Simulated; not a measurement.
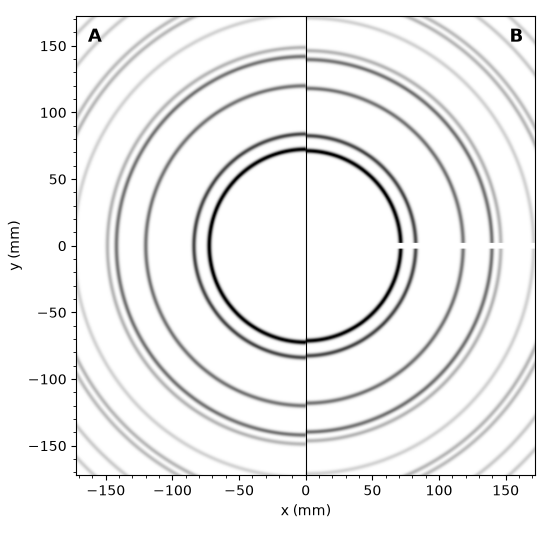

Simulated X-ray powder rings on a flat area detector normal to the beam: λ = 0.3100 Å, sample-to-detector distance 470 mm, axes in mm from the beam centre, for a fine-grained powder without texture. Kinematic intensities with B = 0.8 Å² for all atoms, without absorption; brightness goes as intensity to the power 0.5, clipped at the top. Reflections closer than the ring width show as one ring. The left and right halves show two different samples, each scaled to its strongest ring.

Both are Ni in Fm-3m, with cells of different size. Both are input geometries of electronic-structure calculations (not necessarily at equilibrium).

Which half has the larger cell, and by how much?

Answer. Half B: the volume of B is 4.7 % larger than that of A, and a larger cell draws the rings inwards on average.
A: a = 3.517 Å, b = 3.517 Å, c = 3.517 Å, α = 90.00°, β = 90.00°, γ = 90.00°; 111 at 72.4 mm (d = 2.03 Å), 200 at 83.8 mm (d = 1.758 Å), 220 at 120.0 mm (d = 1.243 Å), 311 at 142.0 mm (d = 1.060 Å).
B: a = 3.571 Å, b = 3.571 Å, c = 3.571 Å, α = 90.00°, β = 90.00°, γ = 90.00°; 111 at 71.3 mm (d = 2.06 Å), 200 at 82.5 mm (d = 1.786 Å), 220 at 118.1 mm (d = 1.263 Å), 311 at 139.7 mm (d = 1.077 Å).

Run times: of two timed runs behind this, the shorter needed 2.6 s of wall time and the longer 22 s, on 2 threads of Arm Neoverse N1 or Intel Xeon 6975P-C (Granite Rapids). Launch command: `dft run input.yaml --threads 2 --pin off --max-ram 5120MiB --backend cpu --events-out ev --progress --plain --runs-dir out`. The hosts were shared, and the program was a development build.
